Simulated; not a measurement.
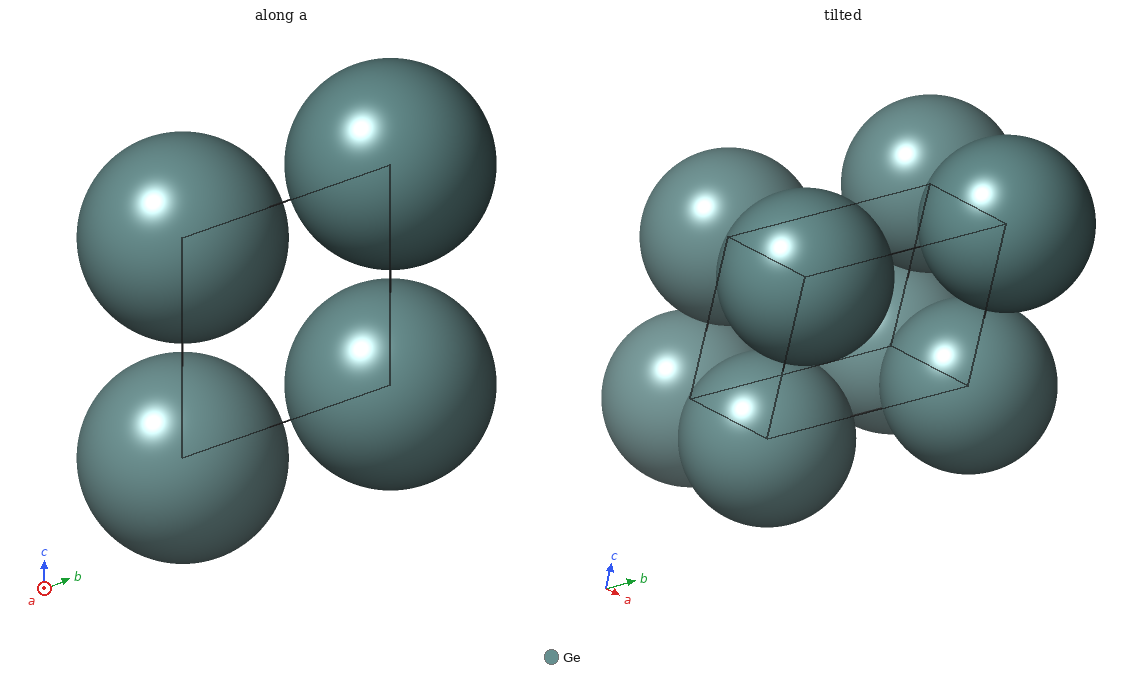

Space-filling model, viewed along the a axis and slightly off an axis. The lines enclose the simulation cell; boundary atoms appear with their images.

The run was set up as follows:
```yaml
crystal:
  lattice:
    - [0.0, 2.0350110208, 2.0350110208]
    - [2.0350110208, 0.0, 2.0350110208]
    - [2.0350110208, 2.0350110208, 0.0]
  atoms:
    - { symbol: Ge, position: [0.0, 0.0, 0.0] }
basis:
  ecutwfc: 420
kpoints:
  mp_grid: { grid: [18, 18, 18] }
hamiltonian:
  xc: pbe
scf:
  occupations: { method: gaussian, width: 0.1 }
output:
  forces: true
  stress: true
  eigenvalues: true
  populations: true
```
Run as:
```sh
dft run input.yaml --threads 1 --pin off --max-ram 1331MiB --backend cpu --events-out ev --progress --plain --runs-dir out
```

Computational set-up: DFT PBE, scalar-relativistic, plane waves, PAW, plane-wave cutoff 420 eV, k-grid 18×18×18, Gaussian smearing of 0.1 eV, no spin polarisation.

Question: Predict the gap.

Answer: No gap: in this calculation bands cross the Fermi level.

Question: Would the cell expand or shrink if it could?

Answer: The computed pressure is 12.8 GPa (compressed: it would expand).

The structure was taken from a structure listed in the Materials Project. The cell was then strained or its atoms displaced on purpose. It was run through an electronic-structure code as a DFT input.

At this level of theory the cell isn't at rest (compressed, at 13 GPa), so its distances can differ from those at equilibrium, the more so the softer the solid.

Cost: the PBE single point behind this took 5.8 s on one thread (processor not recorded). The program was a development build.
